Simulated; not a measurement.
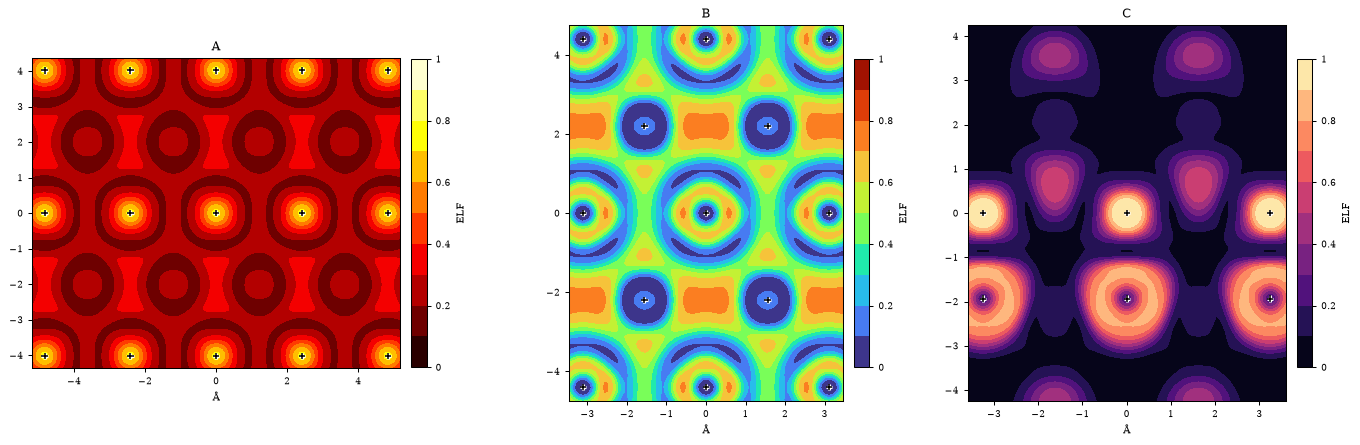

The ELF of 3 systems, each on a plane through atoms (crosses mark nuclei in the plane).

Level of theory: Kohn-Sham DFT of a periodic cell, r2SCAN, built-in PAW.

System 1: Ni, the (010) plane of the conventional cell. Space group P6₃/mmc; a cell that goes back to a database of computed crystals (as listed there, or changed since), not necessarily the ambient phase; computed pressure about 9 GPa in this cell; spin-polarised.

System 2: CoO, the (010) plane of the conventional cell. Space group R3m; a cell that goes back to a database of computed crystals (as listed there, or changed since), not necessarily the ambient phase; spin-polarised.

System 3: TiAl, the (101̄) plane of the conventional cell. Space group Pm-3m; a cell that goes back to a database of computed crystals (as listed there, or changed since), not necessarily the ambient phase; computed pressure about 8 GPa in this cell.

```yaml
crystal:
  lattice:
    - [3.11417, 0.00000, 0.00000]
    - [0.00000, 3.11417, 0.00000]
    - [0.00000, 0.00000, 3.11417]
  atoms:
    - { symbol: Ti, position: [0.00000, 0.00000, 0.00000] }
    - { symbol: Al, position: [0.50000, 0.50000, 0.50000] }
```

Q: Match each panel to its system.

A: Panel A is system 1, Ni: the plane holds Ni. Ni–Ni (2.41 Å): the ELF is about 0.25 at the midpoint: no shared electron pair shows on this line. Panel B is system 3, TiAl: the plane holds Ti and Al. Ti–Al (2.70 Å): the ELF is about 0.25 at the midpoint (no shared electron pair shows on this line). Panel C is system 2, CoO: the plane holds Co and O. Co–O (1.93 Å): the ELF peaks at about 0.85 in the valence shell of O, 0.6 Å from its nucleus, and is about 0.15 at the midpoint: no shared electron pair shows on this line.

Time and hardware: 3 timed runs behind this (r2SCAN single point; inputs of 2 atoms) needed 1.6 to 21 s of wall time each, on 2 threads of Arm Neoverse V1. Launch command: `dft run input.yaml --threads 2 --pin off --max-ram 5632MiB --backend cpu --events-out ev --progress --plain --runs-dir out`. The hosts were shared, so the times are rough. The program was a development build.
